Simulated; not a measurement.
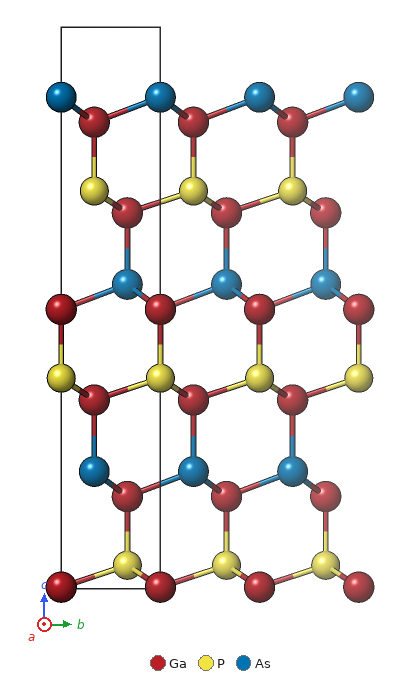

The picture looks along a close-packed row of the hexagonal mesh; c points upwards. Every atom sits on one of the three columns of the mesh; call them A, B, C in the order in which they first turn up. The sequence starts with the first layer at or above the cell's origin.

System Ga₂AsP; source of the atomic positions: the geometry relaxed with the program, DFT PBE+D3(BJ), scalar-relativistic, plane waves, PAW.

Q: List the layers of one repeat.

A: Ga(A) – P(B) – Ga(B) – As(C) – Ga(C) – P(A) – Ga(A) – As(B) – Ga(B) – P(C) – Ga(C) – As(A) (twelve layers in 19.27 Å).

Q: How are the As and P layers alone stacked?

A: As and P layers alone: BCABCA, the cubic close-packed type.

Q: Which positions between or in the As and P layers do the other atoms fill?

A: Ga: six tetrahedral sites in each hexagonal cell.

The PBE+D3(BJ) cell relaxation behind this (4 atoms in its input) needed 1.9 min of wall time on one thread of Arm Neoverse V1. The host was shared, and the program was a development build.
